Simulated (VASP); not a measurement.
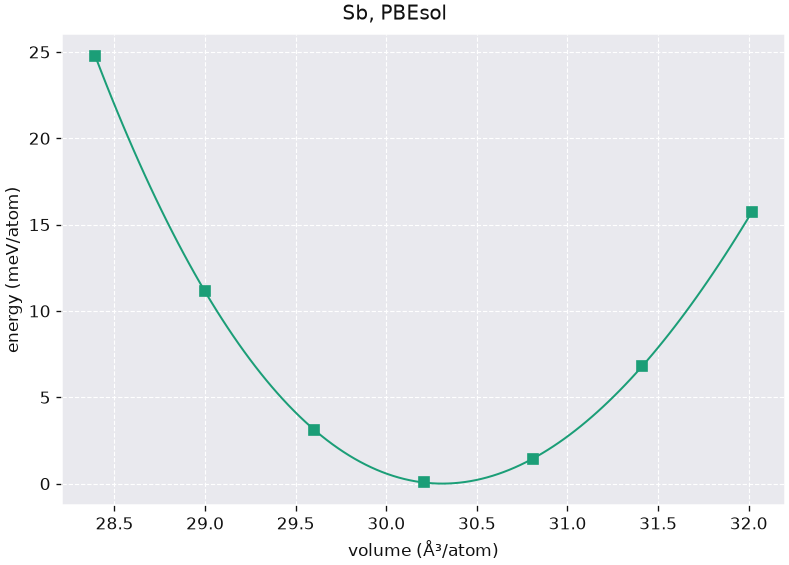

The plot gives the computed energy against volume for Sb, space group R-3m (No. 166).

Structure:
```
Sb
1.0
     2.15420    1.24373    3.75800
    -2.15420    1.24373    3.75800
     0.00000   -2.48746    3.75800
Sb
2
Cartesian
  0.0000 0.0000 8.6416
  0.0000 0.0000 2.6324
```

Computed with VASP 6.6.1: plane-wave DFT, no spin polarisation; energies at scaled volumes of the given cell, shape and fractions fixed, counted from the fit's minimum, third-order Birch-Murnaghan fit. Level: PBEsol.

k mesh 8×8×8; occupations Fermi–Dirac; smearing width 0.05 eV; potentials VASP PAW PBE potentials, recommended; wave cutoff 520 eV.

Q: Give the fitted equation-of-state parameters.

A: A third-order Birch–Murnaghan fit gives V0 = 30.31 Å³/atom, B0 = 58 GPa and B′ = 4.6.

Limits of the calculation: the atomic fractions, and in a volume scan the shape, are frozen while scaling, which makes layered, chain and framework solids too stiff.

Wall times with 2 atoms in the input: PBEsol single point, 42 s; PBEsol equation of state (6 runs), 44 s to 5.4 min each. They ran on one MPI rank of Intel Xeon Platinum 8488C (Sapphire Rapids). Launch command: `mpirun -np 1 vasp_std > vasp.out`. Each time covers all that its run computed. The hosts were shared, so the times are rough.
